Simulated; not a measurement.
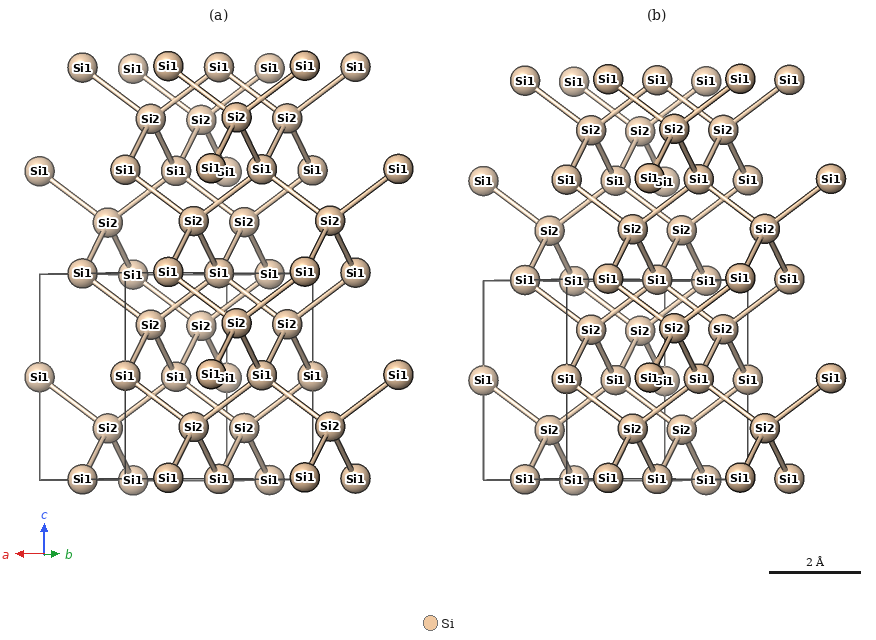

Left: a symmetric starting cell of Si (made from another compound by putting Si in place of C). Right: the same structure after one change, at the same scale. Style: ball-and-stick. Shown: the conventional cell (4 times the calculation's cell), repeated 1 × 2 × 2 with one cell outlined, from a free direction. Lengths and directions refer to the drawn axes.

All numbers below come from an electronic-structure code, DFT PBE, scalar-relativistic, plane waves, PAW. Set-up: plane-wave cutoff 420 eV; k-point mesh 16 × 16 × 16; occupations gaussian; smearing width 0.1 eV; no spin polarisation.

Question: Which change leads from the left to the right?

Answer: All lengths are scaled by −3.2 % (volume −9.2 %), the atoms keeping their fractional coordinates. No relaxation follows. The starting cell wasn't computed here and needn't be at equilibrium, so the pressure needn't be due to the change alone.

Question: What does the change do?

Answer: Near-neighbour distances before and after: Si–Si 1.971 → 1.909 Å. The space group stays Fd-3m (No. 227). The pressure is 202.1 GPa (not all of it need come from the change, since the unchanged cell can be under pressure at this level too). All forces vanish by symmetry.

Timing: the PBE single point behind this (2 atoms in its input) took 2.8 s of wall time on one thread (processor not recorded). The program was a development build.
